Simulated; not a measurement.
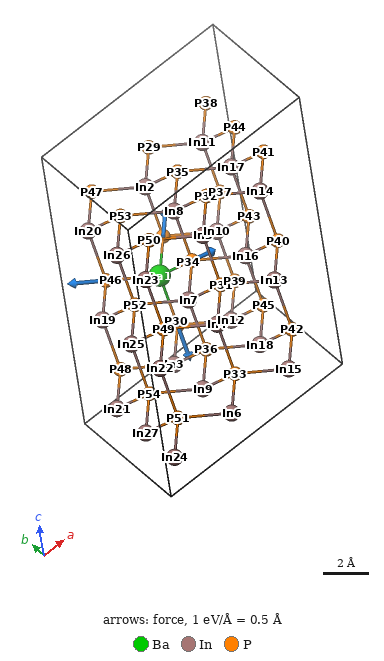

Starting geometry of a defect cell of composition BaIn26P27 (cell charge −1) with the computed forces as blue arrows. A ball-and-stick model of the cell of the calculation (origin shifted), seen slightly off an axis.

Computed with an electronic-structure code, DFT, PBE, plane-wave PAW, default files, scalar-relativistic. Settings: plane-wave cutoff 420 eV; k-point mesh 2 × 2 × 2; occupations fermi dirac; smearing width 0.01 eV; no spin polarisation; atoms relaxed in a fixed cell; force threshold 0.03 eV/Å; at most 40 steps.

What follows when this structure is relaxed?

Answer. It isn't relaxed: the largest force vector, on P atoms, is 3.75 eV/Å. The atoms end up moving mostly along the starting forces (cosine between the two patterns 0.96). Over 3 geometry steps the energy falls by 2.239 eV per cell of the calculation. The largest force component goes from 2.2 to 0.0062 eV/Å. The largest moves, 0.34 Å, are those of P atoms. By element the largest moves are P 0.34 Å, In 0.04 Å. Ba stays in place. The cell doesn't change. Some distances before and after: Ba–P 2.538 → 2.874 Å, In–P 2.538 → 2.468 Å, In–P 2.538 → 2.500 Å. Bond angles that change, for instance: P–In–P 109.5° → 102.5°, Ba–P–In 109.5° → 102.8°, In–P–In 109.5° → 115.2°. The run took 110 s on 4 threads of Arm Neoverse V2 (shared host), peak memory 6.3 GiB.

Limits of the set-up: the cell is charged, on a uniform background, and energies carry no finite-size correction.
